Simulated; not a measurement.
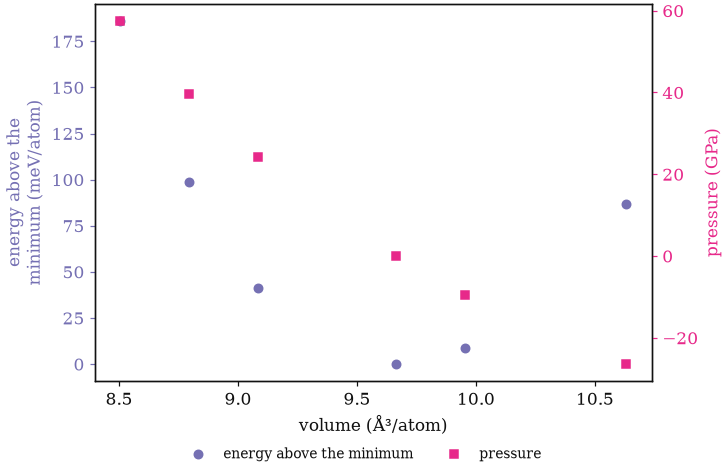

The figure shows the energy above the minimum and pressure against volume for WN₂, space group P-6m2 (No. 187).

Cell as given: a = 2.925 Å, b = 2.925 Å, c = 3.913 Å, α = 90.00°, β = 90.00°, γ = 120.00°; 3 atoms.

Method: third-order Birch-Murnaghan fit to density functional energies at scaled volumes of the given relaxed cell, shape and atoms relaxed at each volume (as far as symmetry leaves them free); energies count from the fitted minimum; plane waves with PAW datasets, Γ-centred k mesh. Level: PBE, no spin polarisation.

wave cutoff 420 eV; k mesh 12×12×8; occupations Gaussian; smearing width 0.02 eV.

The points at volume 9.375 Å³/atom and 10.245 Å³/atom are left out of the plot. What values does the calculation give there?

```
volume (Å³/atom)  energy above the minimum (meV/atom)  pressure (GPa)
           9.375                                  9.8           11.13
          10.245                                 33.4          -17.54
```

Time and hardware: 8 of the runs behind this (inputs of 3 atoms) needed 53 to 84 s of wall time each (median 67 s), on one thread of Intel Xeon at 2.5 GHz (Skylake/Cascade Lake). The hosts were shared with other jobs. The program was a development build.
